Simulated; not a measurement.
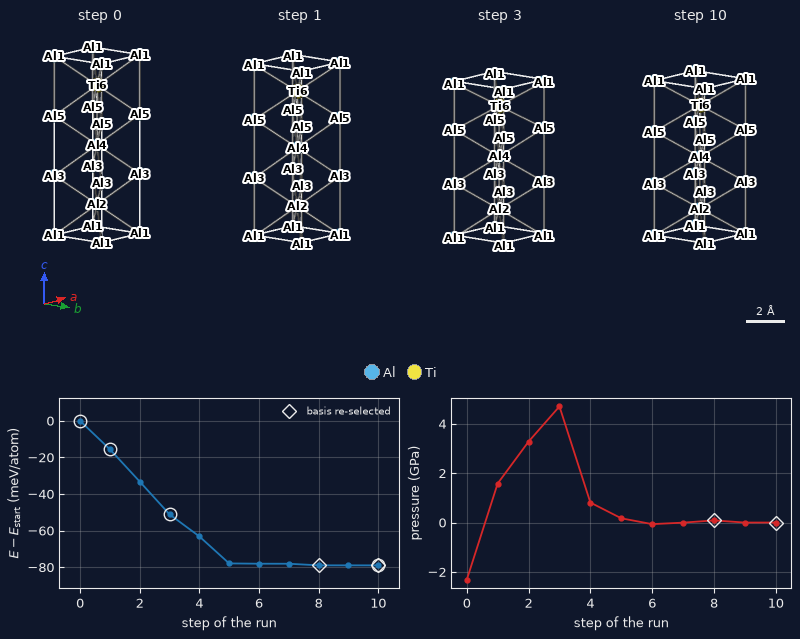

Frames of a relaxation of solid TiAl5 (set up in P4/mmm), marked on the history of the run. A ball-and-stick model of the cell of the calculation, seen from a free direction.

Case: superlattice of 5 and 1 planes along [0 0 1].

Method: DFT PBEsol, scalar-relativistic, plane waves, PAW. Settings: plane-wave cutoff 420 eV; k-point mesh 12 × 12 × 4; occupations gaussian; smearing width 0.1 eV; no spin polarisation; cell and atoms relaxed; force threshold 0.01 eV/Å; at most 45 steps.

**Describe the path.**

Over 8 accepted moves (10 points after the start) the energy falls by 78.9 meV per atom. Largest force component: 0.23 eV/Å at the start, 0.00039 eV/Å at the end. The pressure goes from −2.31 to 0.00 GPa. The SCF was repeated twice at an unchanged geometry on a basis and grid sized afresh for the cell, which shifted the energy by 0.9 meV per atom at most. The largest moves relative to the cell, 0.021 Å, are those of Al1 and Al5. Al5 goes along +c. Ti stays in place. Cell: a = b 3.212 → 3.425 Å (+6.6 %), c 9.637 → 8.331 Å (−13.6 %). Volume −1.7 %. Some distances before and after: Al1–Al5 3.212 → 2.735 Å, Al2–Ti6 3.212 → 2.772 Å, Al2–Al4 3.212 → 2.788 Å, Al1–Al3 3.212 → 2.798 Å. The space group stays P4/mmm (No. 123). Cost: 51 s on 2 threads of Arm Neoverse V2, with other jobs on the host, peak memory 0.46 GiB. Energy changes below include the shifts from bases selected anew. From step 0 to 1: Al atoms move most (0.07 Å), volume −3.8 %, energy −15.5 meV per atom. From step 1 to 3: Al atoms move most (0.07 Å), volume −1.6 %, energy −35.6 meV per atom. From step 3 to 10: Al atoms move most (0.11 Å), volume +3.8 %, energy −27.9 meV per atom.

```csv
step,"E − E(0), meV/atom","largest force component, eV/Å","pressure, GPa","volume, Å³/atom",note
0,0.00,0.2335,-2.31,16.576,
1,-15.51,0.0313,1.58,15.944,
2,-33.14,0.7402,3.28,15.827,
3,-51.06,1.1218,4.71,15.691,
4,-63.11,0.8542,0.81,16.176,
5,-77.88,0.0716,0.18,16.231,
6,-78.04,0.0085,-0.06,16.284,
7,-78.05,0.0010,0.00,16.271,
8,-78.92,0.0011,0.09,16.271,"same geometry, new basis"
9,-78.93,0.0004,0.00,16.289,
10,-78.93,0.0004,0.00,16.289,"same geometry, new basis"
```
